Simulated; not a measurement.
**Al3Ni5: one change and its effect**

System: Al3Ni5 (8 atoms in the cell).
Method of run 1: DFT, PBE, plane waves, PAW, no spin polarisation.

The structure derives from a Materials Project entry. Text and figures count atoms from 1; the logs count them from 0 in places.

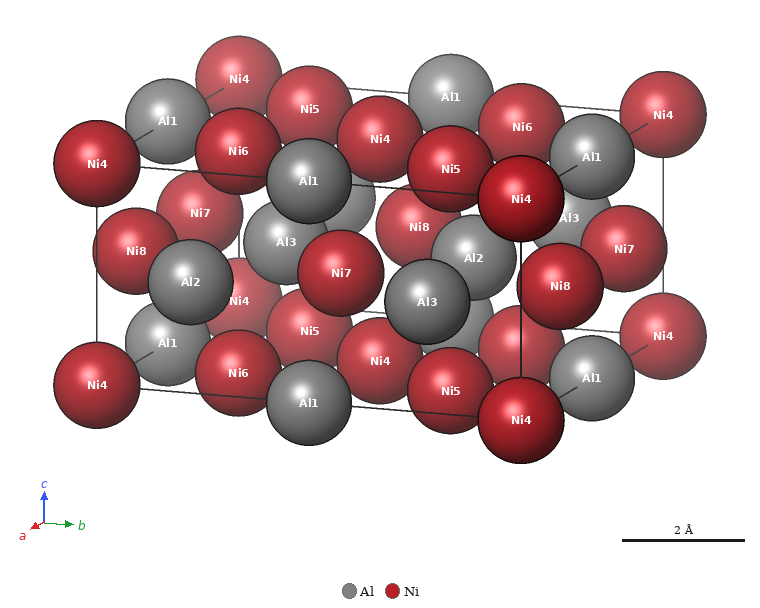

Fig. 1: The structure as given in the input (spheres-only view of the cell 2 times as large as that of the calculation, set on its symmetry axes, seen slightly off an axis; atoms are numbered from 1 in the order of the input).

## The input, run 1
```yaml
crystal:
  lattice:
    - [3.3456849314, -3.7361477338, 0.0]
    - [3.3456849314, 3.7361477338, 0.0]
    - [0.0, 0.0, 3.7525895702]
  atoms:
    - { symbol: Al, position: [0.5, 0.5, 0.0] }
    - { symbol: Al, position: [0.7791023295, 0.2208976705, 0.5] }
    - { symbol: Al, position: [0.2208976705, 0.7791023295, 0.5] }
    - { symbol: Ni, position: [0.0, 0.0, 0.0] }
    - { symbol: Ni, position: [0.0, 0.5, 0.0] }
    - { symbol: Ni, position: [0.5, 0.0, 0.0] }
    - { symbol: Ni, position: [0.2756641682, 0.2756641682, 0.5] }
    - { symbol: Ni, position: [0.7243358318, 0.7243358318, 0.5] }
basis:
  ecutwfc: 420
kpoints:
  mp_grid: { grid: [8, 8, 10] }
hamiltonian:
  xc: pbe
scf:
  occupations: { method: gaussian, width: 0.1 }
  mixing: { algorithm: broyden, beta: 0.1 }
output:
  forces: true
  eigenvalues: true
  stress: true
relax:
  adjacent_minimum: "off"
  f_tol: 0.01
  max_steps: 80
  cell: { stress_tol: 0.05 }
```

Launched with:
```bash
dft run input.yaml --threads 4 --pin off --max-ram 8192MiB --backend cpu --events-out ev --progress --plain --runs-dir out
```

Hardware: 4 threads of an x86-64 CPU, shared host.

## Output, shortened to warnings, some set-up lines, iterations and results (run 1)
```
Basis set: ecut = 420 eV, 1851 PW (Γ), exchange–correlation on 72×72×54 points (8 copies of the dense FFT grid, shifted against one another)
Symmetry: 8 space group operations
k-points: 126 of 640
Initial density: superposition of atomic densities (neutral atoms: chi_scale 0, normalization atom), corrected by the library's trained network
[...]
SCF iter   1: F=—  HF=-30815.625391 eV  |F-HF|=—  |Δ(HF+E_count)|=         —  Δρ=1.01e-2  dr2=7.91e-2  ethr=1.77e-3  ⟨swp⟩=6.0  Hψ=28224  notcnv=0  defer=74
SCF iter   2: F=—  HF=-30815.620148 eV  |F-HF|=—  |Δ(HF+E_count)|=   5.24e-3  Δρ=4.33e-3  dr2=1.23e-2  ethr=7.99e-5  ⟨swp⟩=1.8  Hψ=9115  notcnv=0  defer=112  κ⁻¹=1.0e0(r=1)
SCF iter   3: F=—  HF=-30815.619311 eV  |F-HF|=—  |Δ(HF+E_count)|=   8.38e-4  Δρ=2.62e-3  dr2=3.22e-3  ethr=1.24e-5  ⟨swp⟩=1.5  Hψ=7326  notcnv=0  defer=112  κ⁻¹=2.3e-2(r=2)
SCF iter   4: F=—  HF=-30815.619020 eV  |F-HF|=—  |Δ(HF+E_count)|=   2.90e-4  Δρ=1.69e-3  dr2=1.11e-3  ethr=3.25e-6  ⟨swp⟩=1.1  Hψ=7222  notcnv=0  defer=112  κ⁻¹=3.2e-4(r=3)
SCF iter   5: F=—  HF=-30815.618863 eV  |F-HF|=—  |Δ(HF+E_count)|=   1.57e-4  Δρ=9.87e-4  dr2=5.26e-4  ethr=1.12e-6  ⟨swp⟩=2.0  Hψ=11343  notcnv=0  defer=112  κ⁻¹=1.5e-5(r=4)
[... 48 lines ...]
SCF iter   7: F=—  HF=-30815.619590 eV  |F-HF|=—  |Δ(HF+E_count)|=  2.91e-11  Δρ=2.54e-7  dr2=5.48e-11  ethr=1.00e-12  ⟨swp⟩=3.6  Hψ=21613  notcnv=0  κ⁻¹=3.5e-6(r=6)
SCF iter   8: F=—  HF=-30815.619590 eV  |F-HF|=—  |Δ(HF+E_count)|=  1.02e-10  Δρ=2.72e-7  dr2=2.04e-11  ethr=1.00e-12  ⟨swp⟩=4.0  Hψ=26792  notcnv=0  κ⁻¹=7.5e-8(r=7)
SCF iter   9: F=-30815.619590 eV  HF=-30815.619590 eV  |F-HF|=0.00e0  |Δ(HF+E_count)|=  6.55e-11  Δρ=1.13e-7  dr2=9.68e-12  ethr=1.00e-12  ⟨swp⟩=4.0  Hψ=26258  notcnv=0
SCF 5 converged in 9 iterations: F = -30815.619590 eV  dr2 = 9.68e-12
relax step   5: F+E_penalty+E_count = -30815.61958973 eV  Δ(F+E_penalty+E_count) = -1.047e-5 eV  max|allowed force component| = 9.283e-4 eV/Å  Δτ_max = 0.0000 Å  P = -0.040 …
basis re-selected at this cell: Δ(F+E_penalty+E_count) = -1.047e-5 eV, ΔP = +0.001 GPa vs the last step (what re-selecting the basis moved, of the pressure what is left beyond the Pulay correction that the steps carried, after the strain that the cell walked since its last selection, with what the …
SCF converged after 9 iterations
Stability not checked: this state was not tested for a lower state beside it, because the mixer in use, unlike msr1, does not test its closes by its own steps (another_mixer; see scf.mixing.algorithm and scf.lower_state_search)
Free energy (F): -30815.619590 eV
Harris-Foulkes:  -30815.619590 eV  (|F-HF|=0.00e0)
Internal energy: -30815.598252 eV  (E = F + TS)
E sigma→0 (E₀):  -30815.608921 eV
Entropy (-TS):   -0.021338 eV (-2.667 meV/atom)
Fermi energy:    14.779014 eV
--- Per-component energies (eV) ---
  E_band       = -1642.803043
  E_kinetic    = 1497.941151
  E_local      = -21449.128961  (includes V_loc(G=0)·N_el)
  E_nonlocal   = 3214.160078
  E_hartree    = 9195.764384
  E_xc         = -548.452658
  E_vxc        = -640.537563  (∫ρ·V_xc dr)
  E_paw        = -9561.053349  (= ΣΔE_a)
  E_vpaw       = -2656.769103  (= ΣTr[D̂ρ^β])
  E_aug_tail   = 0.002566  (compensation charges beyond the density's cutoff)
  E_ewald      = -13164.831463
  E_smearing   = -0.021338  (= −TS)
  E_closure    = 0.000000  (closes the sum)
  Σ components = -30815.619590   (vs F -30815.619590, Δ=0.00e0)
--- Forces (eV/Å), atoms counted from 1 ---
  atom   1  Al     0.00000000     0.00000000     0.00000000
  atom   2  Al     0.00000000    -0.00013202     0.00000000
  atom   3  Al     0.00000000     0.00013202    -0.00000000
  atom   4  Ni     0.00000000     0.00000000     0.00000000
  atom   5  Ni     0.00000000     0.00000000     0.00000000
  atom   6  Ni     0.00000000     0.00000000     0.00000000
  atom   7  Ni    -0.00092827     0.00000000     0.00000000
  atom   8  Ni     0.00092827    -0.00000000    -0.00000000
  max |Σ_I F_I| component: 1.08e-19 eV/Å
--- Stress (GPa, compression-positive) ---
       -0.043237       0.000000      -0.000000
        0.000000      -0.038799      -0.000000
       -0.000000      -0.000000      -0.037568
  P = ⅓ Tr σ = -0.0399 GPa (-0.399 kbar)
--- Relaxed structure (4 steps of the walk, 4 accepted, 1 SCFs on fresh bases) ---
[...]
```

The input of run 2 differs as follows (lines with − go, lines with + come):
```diff
-  mixing: { algorithm: broyden, beta: 0.1 }
```

Predict how the results change.

Both reach the same energy, so the change doesn't alter the result. The SCF takes 33 iterations over all geometry steps against 48.

## Output, shortened to warnings, some set-up lines, iterations and results (run 2)
```
Basis set: ecut = 420 eV, 1851 PW (Γ), exchange–correlation on 72×72×54 points (8 copies of the dense FFT grid, shifted against one another)
Symmetry: 8 space group operations
k-points: 126 of 640
Initial density: superposition of atomic densities (neutral atoms: chi_scale 0, normalization atom), corrected by the library's trained network
[...]
SCF iter   1: F=—  HF=-30815.625183 eV  |F-HF|=—  |Δ(HF+E_count)|=         —  Δρ=1.01e-2  dr2=7.91e-2  ethr=1.77e-3  ⟨swp⟩=6.0  Hψ=28224  notcnv=0  defer=74
SCF iter   2: F=—  HF=-30815.619727 eV  |F-HF|=—  |Δ(HF+E_count)|=   5.46e-3  Δρ=3.55e-3  dr2=1.24e-2  ethr=7.99e-5  ⟨swp⟩=1.8  Hψ=9070  notcnv=0  defer=114
SCF iter   3: F=—  HF=-30815.618700 eV  |F-HF|=—  |Δ(HF+E_count)|=   1.03e-3  Δρ=7.67e-4  dr2=9.17e-4  ethr=1.25e-5  ⟨swp⟩=1.5  Hψ=7316  notcnv=0  defer=114
SCF iter   4: F=—  HF=-30815.618641 eV  |F-HF|=—  |Δ(HF+E_count)|=   5.93e-5  Δρ=2.04e-4  dr2=4.40e-5  ethr=9.26e-7  ⟨swp⟩=1.6  Hψ=7990  notcnv=0  defer=114
SCF iter   5: F=—  HF=-30815.618842 eV  |F-HF|=—  |Δ(HF+E_count)|=   2.01e-4  Δρ=1.65e-4  dr2=1.86e-5  ethr=4.44e-8  ⟨swp⟩=2.0  Hψ=11036  notcnv=0  defer=114
[... 33 lines ...]
SCF iter   6: F=-30815.619590 eV  HF=-30815.619590 eV  |F-HF|=0.00e0  |Δ(HF+E_count)|=  7.28e-12  Δρ=3.74e-8  dr2=1.50e-12  ethr=1.00e-12  ⟨swp⟩=1.0  Hψ=7560  notcnv=0
SCF iter   7: F=-30815.619590 eV  HF=-30815.619590 eV  |F-HF|=1.09e-11  |Δ(HF+E_count)|=  3.64e-12  Δρ=2.82e-8  dr2=6.91e-13  ethr=1.00e-12  ⟨swp⟩=1.0  Hψ=7560  notcnv=0
SCF iter   8: F=-30815.619590 eV  HF=-30815.619590 eV  |F-HF|=3.64e-12  |Δ(HF+E_count)|=  7.28e-12  Δρ=8.52e-9  dr2=5.58e-14  ethr=1.00e-12  ⟨swp⟩=2.0  Hψ=18549  notcnv=0
SCF 5 converged in 8 iterations: F = -30815.619590 eV  dr2 = 5.58e-14
relax step   5: F+E_penalty+E_count = -30815.61958979 eV  Δ(F+E_penalty+E_count) = -1.046e-5 eV  max|allowed force component| = 9.397e-4 eV/Å  Δτ_max = 0.0000 Å  P = -0.040 …
basis re-selected at this cell: Δ(F+E_penalty+E_count) = -1.046e-5 eV, ΔP = +0.001 GPa vs the last step (what re-selecting the basis moved, of the pressure what is left beyond the Pulay correction that the steps carried, after the strain that the cell walked since its last selection, with what the …
SCF converged after 8 iterations
Free energy (F): -30815.619590 eV
Harris-Foulkes:  -30815.619590 eV  (|F-HF|=3.64e-12)
Internal energy: -30815.598251 eV  (E = F + TS)
E sigma→0 (E₀):  -30815.608921 eV
Entropy (-TS):   -0.021338 eV (-2.667 meV/atom)
Fermi energy:    14.779034 eV
--- Per-component energies (eV) ---
  E_band       = -1642.801332
  E_kinetic    = 1497.941344
  E_local      = -21449.113191  (includes V_loc(G=0)·N_el)
  E_nonlocal   = 3214.159966
  E_hartree    = 9195.757145
  E_xc         = -548.452746
  E_vxc        = -640.537680  (∫ρ·V_xc dr)
  E_paw        = -9561.053296  (= ΣΔE_a)
  E_vpaw       = -2656.768641  (= ΣTr[D̂ρ^β])
  E_aug_tail   = 0.002566  (compensation charges beyond the density's cutoff)
  E_ewald      = -13164.840039
  E_smearing   = -0.021338  (= −TS)
  E_closure    = 0.000000  (closes the sum)
  Σ components = -30815.619590   (vs F -30815.619590, Δ=0.00e0)
--- Forces (eV/Å), atoms counted from 1 ---
  atom   1  Al    -0.00000000     0.00000000     0.00000000
  atom   2  Al    -0.00000000    -0.00013264     0.00000000
  atom   3  Al     0.00000000     0.00013264     0.00000000
  atom   4  Ni     0.00000000     0.00000000     0.00000000
  atom   5  Ni     0.00000000     0.00000000     0.00000000
  atom   6  Ni    -0.00000000    -0.00000000     0.00000000
  atom   7  Ni    -0.00093971    -0.00000000     0.00000000
  atom   8  Ni     0.00093971     0.00000000     0.00000000
  max |Σ_I F_I| component: 1.11e-28 eV/Å
--- Stress (GPa, compression-positive) ---
       -0.042891       0.000000       0.000000
        0.000000      -0.038813      -0.000000
        0.000000      -0.000000      -0.037352
  P = ⅓ Tr σ = -0.0397 GPa (-0.397 kbar)
--- Relaxed structure (4 steps of the walk, 4 accepted, 1 SCFs on fresh bases) ---
  F+E_penalty+E_count = -30815.61958979 eV   max|allowed force component| = 9.397e-4 eV/Å   (the final SCF, on the basis selected at the relaxed cell)
  cell:  # Å, volume = 93.8582 Å³
    - [3.3356367157070577, -3.7369650625528505, 0.0]
[...]
```

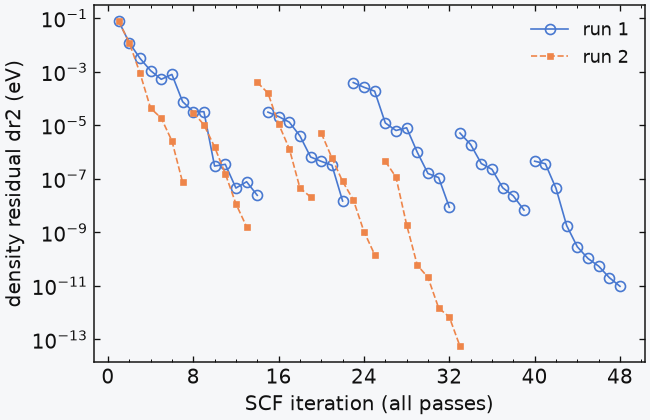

Fig. 2: Convergence of the two runs: density residual dr2 against the SCF iteration. A break in a curve parts two SCF passes. Run 1 takes 48 iterations in all, and run 2 takes 33.

## The two runs side by side

| quantity | run 1 | run 2 |
| --- | --- | --- |
| outcome | converged | converged |
| free energy per atom (eV) | −3851.9524 | −3851.9524 |
| energy per atom, smearing taken to zero (eV) | −3851.9511 | −3851.9511 |
| gap on the mesh (eV) | 0.00 | 0.00 |
| pressure (GPa) | −0.04 | −0.04 |
| largest force (eV/Å) | 0.001 | 0.001 |
| SCF iterations | 48 | 33 |
| irreducible k-points | 126 | 126 |
| wall time (shared host) | 75 s | 58 s |

For both runs: The run has no spin polarisation, so a magnetic state may lie lower.
